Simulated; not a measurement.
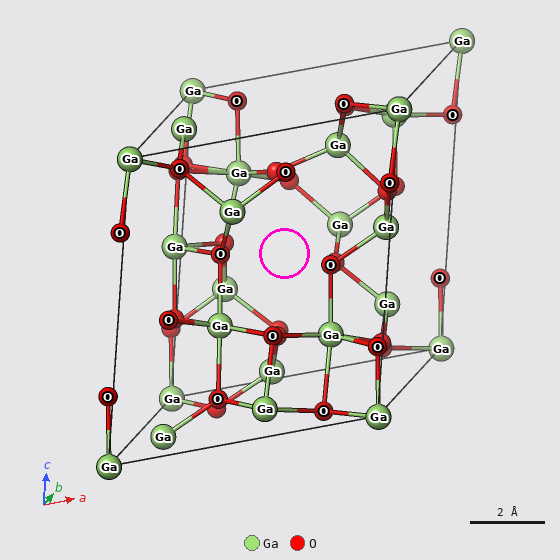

An orthographic ball-and-stick view of the structure, slightly off an axis. Atoms at the boundary of the supercell (the box) are drawn once for each face, edge or corner they touch. The host is Ga2O3, in a cell of 40 sites, and the cell carries a charge of -1. A ring marks the defect's site.

> What defect is present?

A gallium vacancy. Around the empty site lie six O at about 1.9 to 2.3 Å.

The calculation used DFT PBEsol, scalar-relativistic, plane waves, PAW, with a plane-wave cutoff of 420 eV, a 2×2×2 grid in reciprocal space, Gaussian smearing of 0.02 eV, collinear spins.

> Does the cell have a net magnetic moment?

Yes, a net moment of 2.0 μB per cell in this solution.

The atoms were relaxed in the host's cell with the program, DFT PBEsol, scalar-relativistic, plane waves, PAW.

The PBEsol relaxation behind this (39 atoms in its input) needed 4 min of wall time on 8 threads of Arm Neoverse V1, with a peak memory of 3.4 GiB. The machine was shared, and the program was a development build.
